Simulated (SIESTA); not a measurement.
**MoS₂: 7 runs along one coordinate**

System: MoS₂ (P6₃/mmc, 6 atoms in the cell).
Method: Kohn-Sham DFT of a periodic cell, PBEsol, PseudoDojo 0.4 standard, converted to PSML, no spin polarisation (SIESTA 5.4.2).

The 7 runs differ only in the geometry, by an even scaling of the cell at fixed fractional positions. The structure derives from an entry of the Crystallography Open Database.

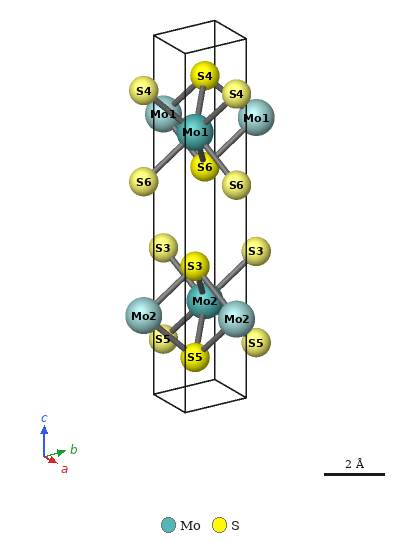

Figure 1. The structure of run 4 (ball-and-stick view of the cell of the calculation, seen slightly off an axis; neighbours outside the cell are drawn fainter; atoms are numbered from 1 in the order of the input). An atom can appear more than once, as a periodic image.

### Input of run 4
```
SystemName                      MoS2
SystemLabel                     MoS2
NumberOfSpecies                 2
NumberOfAtoms                   6
%block ChemicalSpeciesLabel
  1  42 Mo
  2  16 S
%endblock ChemicalSpeciesLabel

LatticeConstant                 1.0 Ang
%block LatticeVectors
     3.1690000000     0.0000000000     0.0000000000
    -1.5845000000     2.7444345046     0.0000000000
     0.0000000000     0.0000000000    12.3240000000
%endblock LatticeVectors
AtomicCoordinatesFormat         Fractional
%block AtomicCoordinatesAndAtomicSpecies
     0.6666666667     0.3333333333     0.7500000000  1  Mo
     0.3333333333     0.6666666667     0.2500000000  1  Mo
     0.6666666667     0.3333333333     0.3770000000  2  S
     0.3333333333     0.6666666667     0.8770000000  2  S
     0.6666666667     0.3333333333     0.1230000000  2  S
     0.3333333333     0.6666666667     0.6230000000  2  S
%endblock AtomicCoordinatesAndAtomicSpecies

%block kgrid.MonkhorstPack
   10   0   0  0.0
    0  10   0  0.0
    0   0   3  0.0
%endblock kgrid.MonkhorstPack
XC.Functional                   GGA
XC.Authors                      PBEsol
PAO.BasisSize                   DZP
PAO.EnergyShift                 0.003 Ry
Mesh.Cutoff                     800 Ry
OccupationFunction              FD
ElectronicTemperature           0.05 eV
MaxSCFIterations                120
SCF.MustConverge                false
SCF.Mixer.Method                Pulay
SCF.Mixer.Weight                0.25
SCF.Mixer.History               8
SCF.DM.Tolerance                5.0e-05
SCF.H.Tolerance                 1.0e-03 eV
WriteForces                     true
Charge.Mulliken                 end
%block PAO.Basis
  Mo 5
  n=4 0 2
    3.234 0.000
  n=5 0 2
    8.897 0.000
  n=4 1 2
    3.729 0.000
  n=5 1 1
    8.897
  n=4 2 2
    6.735 0.000
%endblock PAO.Basis
```

Command:
```bash
siesta MoS2.fdf > MoS2.out 2>&1
```

Run 6 differs from it as follows:
```diff
-     3.1690000000     0.0000000000     0.0000000000
-    -1.5845000000     2.7444345046     0.0000000000
-     0.0000000000     0.0000000000    12.3240000000
+     3.2107021507     0.0000000000     0.0000000000
+    -1.6053510754     2.7805496265     0.0000000000
+     0.0000000000     0.0000000000    12.4861764927
```

### Results, with one run withheld

```tsv
run	volume per atom (Å³)	free energy per atom, from the lowest run given (meV)	pressure (GPa)	gap on the mesh (eV)
1	16.792	33.46	10.77	0.87
2	17.149	14.04	6.73	0.90
3	17.507	3.16	3.09	0.92
4	17.864	0.00	−0.17	0.93
5	18.221	3.74	−3.10	0.95
6	18.578	?	?	?
7	18.936	29.11	−8.09	0.97
```

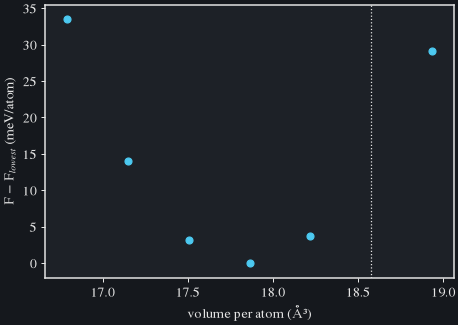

Figure 2. Free energy per atom of the runs given; the dotted line marks run 6.

Fit the runs given and predict run 6.

A cubic polynomial in V^(−2/3) (the Birch–Murnaghan form), fitted to the 6 runs given, misses them by at most 0.01 meV per atom. With x = V^(−2/3) − 0.14712 Å⁻², it reads F = 0.4006 + 1214.5 x + 9.0945e+05 x² + 1.4308e+06 x³ (meV per atom). At run 6 it gives 13.63 meV per atom, and the run itself gives 13.62. The slope of the fit gives a pressure −dF/dV of −5.73 GPa there, and the run prints −5.74 GPa. The fit has its minimum at 17.843 Å³ per atom, where V d²F/dV² gives 155 GPa. Cell shape and fractional positions are held, so this is the stiffness under even scaling; the relaxed bulk modulus wasn't computed and can be far lower in a crystal of layers, chains or molecules like this one. The gap on the mesh goes, without turning, from 0.87 eV in run 1 to 0.97 eV in run 7; run 6 has 0.96 eV. These are gaps of this functional on this mesh, which can miss the band edges; they aren't the measured gap.

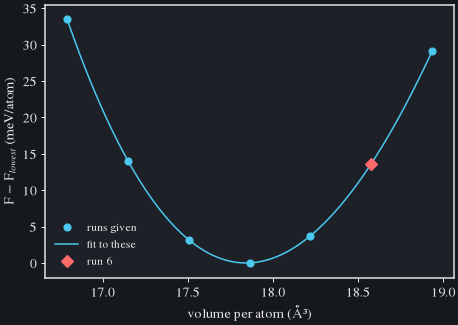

Figure 3. The fit and the withheld run.

### Some lines of the output (run 6)
```
[...]
outcell: Cell volume (Ang**3)        :    111.4705
stepf: Fermi-Dirac step function
siesta: Etot    =     -5009.552813
siesta: FreeEng =     -5009.552816
        iscf     Eharris(eV)        E_KS(eV)     FreeEng(eV)     dDmax    Ef(eV) dHmax(eV)
siesta: E_KS(eV) =            -5027.7967
siesta: E_KS - E_eggbox =     -5027.7967
siesta: Etot    =     -5027.796680
siesta: FreeEng =     -5027.796681
siesta:         Fermi =      -4.607859
siesta: Cell volume =        111.470549 Ang**3
    Orbital volume contribution        =           5.618158 eV
```

Notes: Points of doubt noted for this run: mulliken charges of long orbitals. With a small basis of atomic orbitals these values can differ much from converged plane-wave results.

Time and hardware: 7 timed runs behind this (PBEsol single point; inputs of 6 atoms) needed 88 to 97 s of wall time each (median 94 s), on one thread of Intel Xeon 6975P-C (Granite Rapids). Launch command of the longest: `siesta < MoS2.fdf > MoS2.out 2>&1`. The hosts were shared with other jobs.
